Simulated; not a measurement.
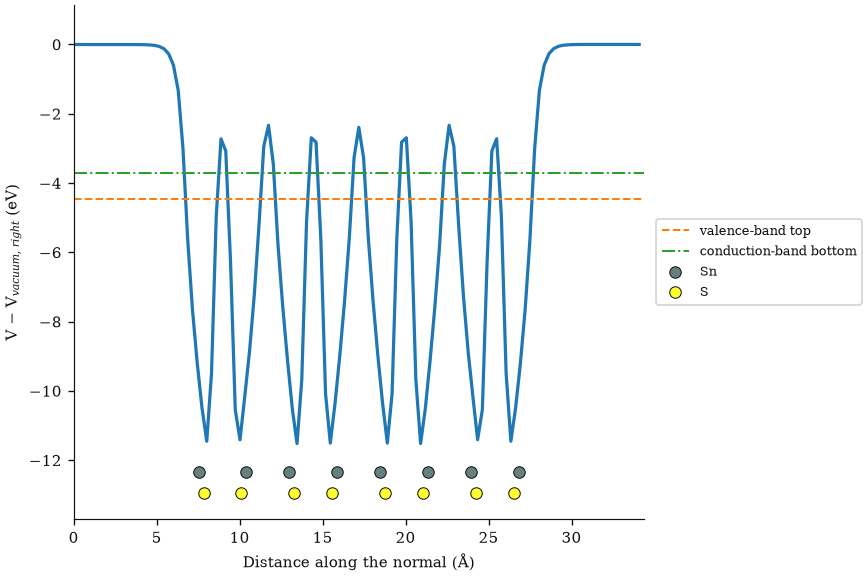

Plane-averaged electrostatic potential energy of an electron across the slab; circles at the bottom mark the heights of the atoms (positions after relaxation).

This input was run:

```
crystal:
  lattice:
    - [3.952908546, 0.0, 0.0]
    - [0.0, 4.1871299922, 0.0]
    - [0.0, 0.0, 34.3621154414]
  atoms:
    - { symbol: Sn, position: [0.75, 0.6098248169, 0.2182636285] }
    - { symbol: S, position: [0.25, 0.0263479191, 0.2272858434] }
    - { symbol: S, position: [0.75, 0.5263479191, 0.2937063076] }
    - { symbol: Sn, position: [0.25, 0.1098248169, 0.3027285225] }
    - { symbol: Sn, position: [0.75, 0.8901751831, 0.3779329115] }
    - { symbol: S, position: [0.25, 0.4736520809, 0.3869551264] }
    - { symbol: S, position: [0.75, 0.9736520809, 0.4533755906] }
    - { symbol: Sn, position: [0.25, 0.3901751831, 0.4623978055] }
    - { symbol: Sn, position: [0.75, 0.6098248169, 0.5376021945] }
    - { symbol: S, position: [0.25, 0.0263479191, 0.5466244094] }
    - { symbol: S, position: [0.75, 0.5263479191, 0.6130448736] }
    - { symbol: Sn, position: [0.25, 0.1098248169, 0.6220670885] }
    - { symbol: Sn, position: [0.75, 0.8901751831, 0.6972714775] }
    - { symbol: S, position: [0.25, 0.4736520809, 0.7062936924] }
    - { symbol: S, position: [0.75, 0.9736520809, 0.7727141566] }
    - { symbol: Sn, position: [0.25, 0.3901751831, 0.7817363715] }
basis:
  ecutwfc: 420
kpoints:
  mp_grid: { grid: [7, 7, 1] }
hamiltonian:
  xc: lda
scf:
  occupations: { method: gaussian, width: 0.05 }
output:
  forces: true
  eigenvalues: true
relax:
  adjacent_minimum: "off"
  f_tol: 0.02
  max_steps: 60
efield:
  axis: 3
  dipole_correction: true
  ramp_width: 0.04
```

Run as:
```bash
dft run input.yaml --threads 4 --pin off --max-ram 8192MiB --backend cpu --events-out ev --progress --plain --runs-dir out
```

What are the ionisation potential and the electron affinity of the slab?

From the vacuum level at the right face the ionisation potential is 4.46 eV and the electron affinity 3.71 eV; the left face gives the same. The slab's gap, their difference before rounding, is 0.75 eV. The two vacuum levels agree, so the slab has no net dipole along its normal.

How thick are slab and vacuum?

The outermost atoms are 19.2 Å apart, which leaves 15.1 Å of vacuum in a cell 34.4 Å high.

Time and hardware: the LDA relaxation behind this (16 atoms in its input) took 64 s of wall time on 4 threads of Intel Xeon 6975P-C (Granite Rapids), with a peak memory of 1.7 GiB. The host was shared, so the time is rough. The program was a development build.
